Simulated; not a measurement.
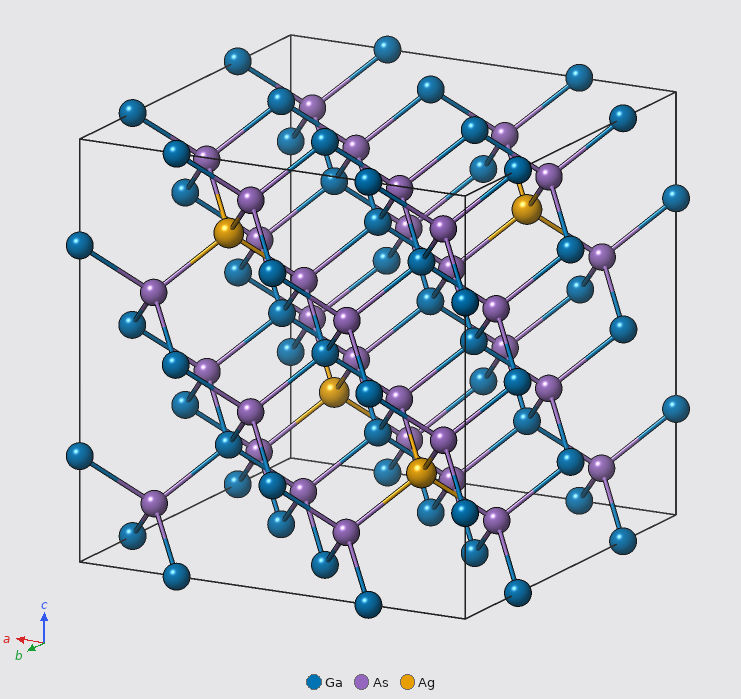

An orthographic ball-and-stick view of the structure, from a general direction. One drawn cell (a repeat of the simulation cell) is framed, with atoms on its boundary repeated.

Lattice parameters: a = 11.207 Å, b = 11.207 Å, c = 11.207 Å, α = 90.00°, β = 90.00°, γ = 90.00°.

The composition is Ga$_{7}$AgAs$_{8}$.

> Describe the environment of the Ga atoms.

Four As in a tetrahedral arrangement at about 2.4 Å.

> How is Ag coordinated?

Each Ag has four As in a tetrahedral arrangement at about 2.4 Å.

> What is the topology of the bonding, in broad terms?

The bonds build a three-dimensional framework.

Origin of the cell: a structure listed in the Materials Project, repeated into a supercell with a point defect put in. The atoms were relaxed in a fixed cell with the program, DFT LDA, scalar-relativistic, plane waves, PAW.

Cost: the LDA relaxation behind this (16 atoms in its input) took 44 s of wall time on 4 threads of Intel Xeon 6975P-C (Granite Rapids), with a peak memory of 1.5 GiB. The host was shared with other jobs. The program was a development build.
